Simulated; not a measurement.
Given this structure:

```cif
data_structure
_symmetry_space_group_name_H-M 'F -4 3 m'
_symmetry_Int_Tables_number 216
_cell_length_a 4.3797
_cell_length_b 4.3797
_cell_length_c 4.3797
_cell_angle_alpha 90.000
_cell_angle_beta 90.000
_cell_angle_gamma 90.000
_cell_volume 84.01
loop_
_atom_site_label
_atom_site_type_symbol
_atom_site_symmetry_multiplicity
_atom_site_Wyckoff_symbol
_atom_site_fract_x
_atom_site_fract_y
_atom_site_fract_z
_atom_site_occupancy
Si1 Si 4 a 0.00000 0.00000 0.00000 1
C1 C 4 d 0.25000 0.25000 0.75000 1
```

Q: Before looking at a picture, describe the arrangement of atoms.

A: Formula: SiC. Space group: F-43m (No. 216). Lattice: face-centred cubic. In terms of structure types, this is zinc blende (sphalerite type). Atoms per cell: 8 (4 Si, 4 C). Si is linked to four C in a tetrahedral arrangement at 1.90 Å. C bonds to four Si in a tetrahedral arrangement at 1.90 Å. The bonds build a three-dimensional framework.

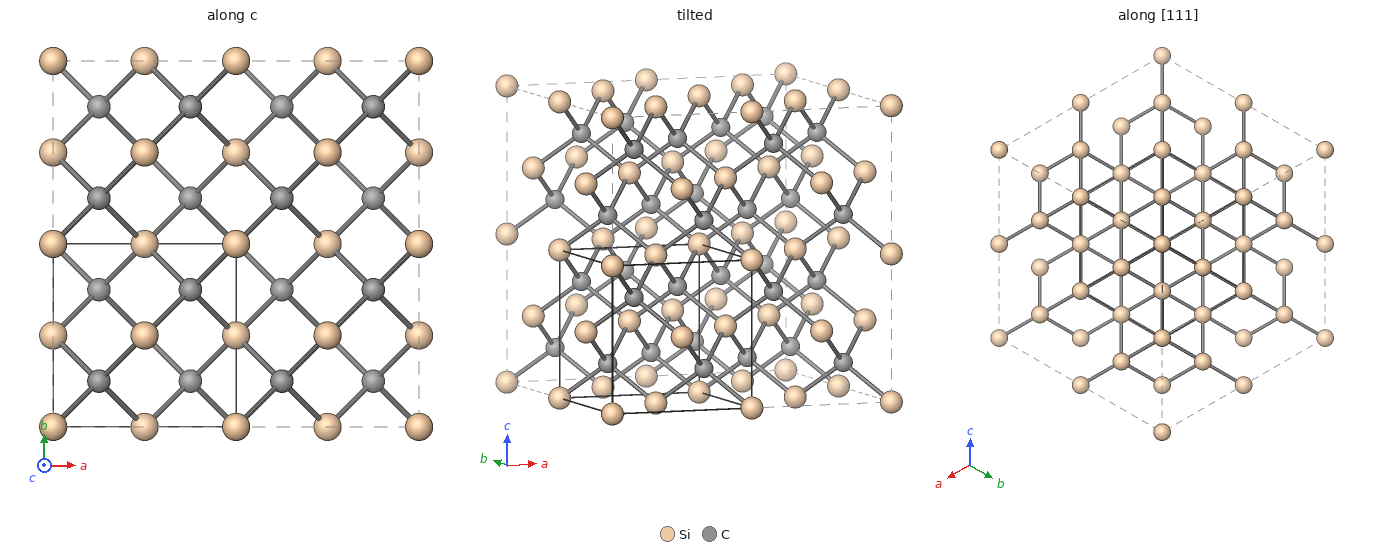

A ball-and-stick rendering, viewed along the c axis, slightly off an axis and along [111]. A block of 2×2×2 cells is shown, with one conventional unit cell in solid outline. Colours: silicon light orange, carbon grey.

The structure was taken from a structure as deposited in the Crystallography Open Database. Earlier steps of the study may have refined or changed the cell and positions. The program was used for an electronic-structure calculation on it.

The PBE phonon run behind this needed 3.5 min of wall time on one thread of Intel Xeon at 2.5 GHz (Skylake/Cascade Lake), with a peak memory of 0.74 GiB. Launch command: `dft run input.yaml --threads 1 --pin off --max-ram 3072MiB --backend cpu --events-out ev --progress --plain --runs-dir out`. The host was shared, and the program was a development build.
